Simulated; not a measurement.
Here is a crystal structure:

```
CELL_PARAMETERS angstrom
4.66545 0.00000 0.00000
0.00000 4.66545 0.00000
0.00000 0.00000 4.66545
ATOMIC_POSITIONS crystal
Zr 0.00000 0.00000 0.00000
B 0.50000 0.00000 0.00000
Zr 0.00000 0.50000 0.50000
B 0.50000 0.50000 0.50000
Zr 0.50000 0.00000 0.50000
B 0.00000 0.00000 0.50000
Zr 0.50000 0.50000 0.00000
B 0.00000 0.50000 0.00000
```

**Interpret the file: composition, symmetry and coordination.**

It has the composition ZrB. Space group Fm-3m (No. 225), lattice face-centred cubic. The prototype is rock salt (NaCl type). The cell holds 8 atoms (4 Zr, 4 B), Z = 4. Around each Zr lie six B in an octahedral arrangement at 2.33 Å. B bonds to six Zr in an octahedral arrangement at 2.33 Å. Some metal-metal contacts may not be counted. The bonds build a three-dimensional framework.

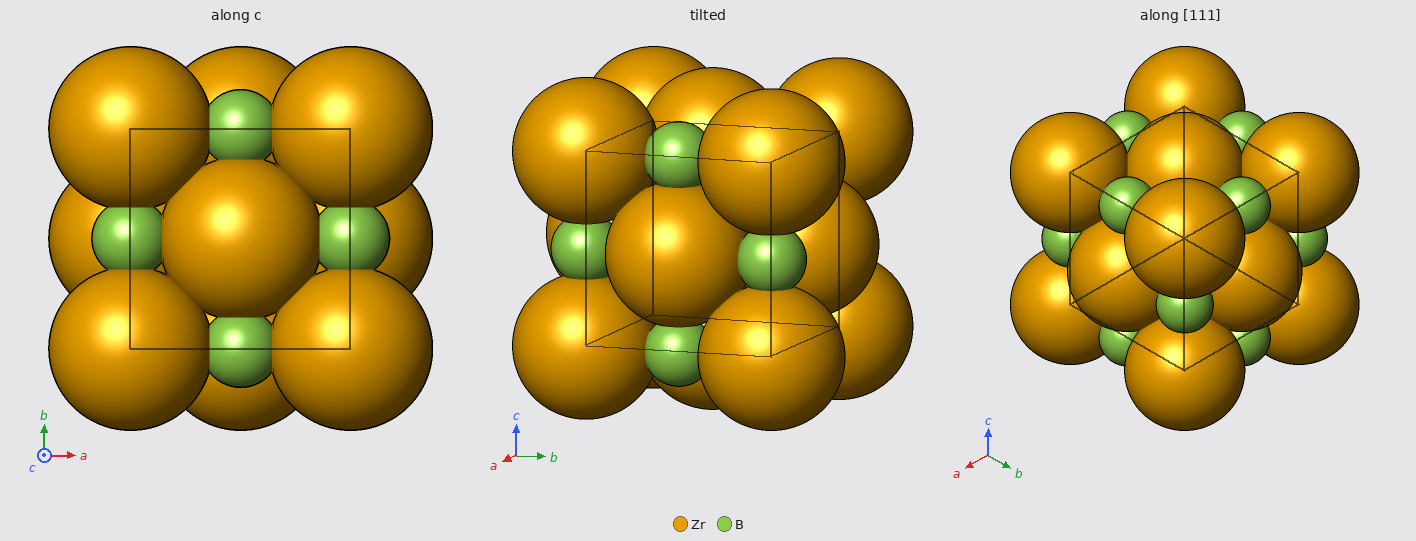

Drawn in the space-filling manner and seen along the c axis, slightly off an axis and along [111]. The conventional unit cell is outlined; an atom on or near a face, edge or corner is repeated at each equivalent position.

It goes back to a structure as deposited in the Crystallography Open Database. The cell was then strained or its atoms displaced on purpose. It went into a calculation with the program.

At this level of theory the cell isn't at rest (compressed, at 27 GPa), so its distances can differ from those at equilibrium, the more so the softer the solid.

Time and hardware: the run behind this (2 atoms in its input) took 16 s of wall time on one thread of Intel Xeon Platinum 8488C (Sapphire Rapids), with a peak memory of 0.46 GiB. The command was `dft run input.yaml --threads 1 --pin off --max-ram 3072MiB --backend cpu --events-out ev --progress --plain --runs-dir out`. The host was shared, and the program was a development build.
